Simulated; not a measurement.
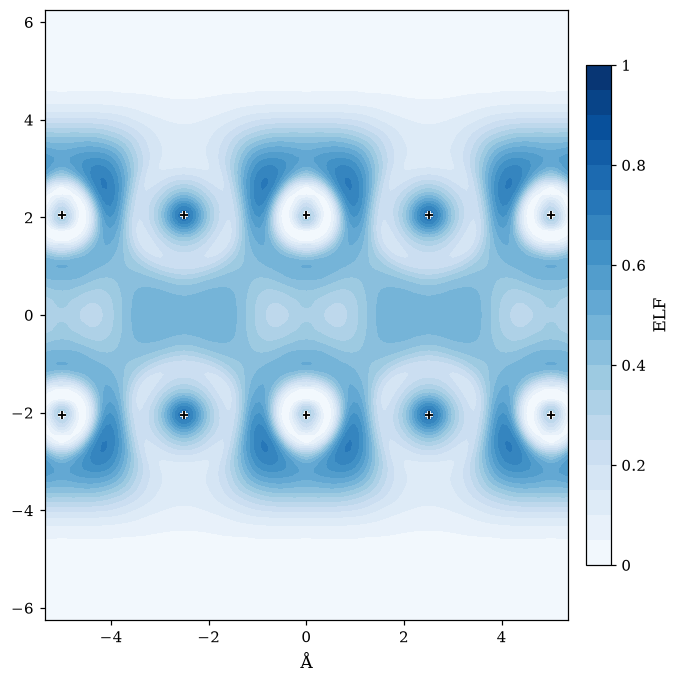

The electron localisation function on a plane through atoms (crosses mark nuclei in the plane).

All numbers below come from DFT PBE, scalar-relativistic, plane waves, PAW.

Candidates:
A. Ga$_{7}$As$_{9}$ (cell with a defect), a = 8.13 Å, b = 8.13 Å, c = 8.13 Å, α = 60.00°, β = 60.00°, γ = 60.00°. 
B. AlNi (slab), a = 2.89 Å, b = 4.09 Å, c = 19.09 Å, α = 90.00°, β = 90.00°, γ = 90.00°. Not relaxed (largest force component 0.7 eV/Å); computed without spin polarisation.

Q: Which system is this?

A: Candidate B: AlNi on the (11̄0) plane of the calculation cell, a cut from vacuum to vacuum, which holds Al and Ni. Al–Ni (2.51 Å): the ELF peaks at about 0.60 between the atoms.

Of two timed runs behind this (inputs of 6 to 16 atoms), the shorter took 26 s of wall time and the longer 4.6 min, on 1 to 2 threads of Intel Xeon 6975P-C (Granite Rapids). The hosts were shared, and the program was a development build.
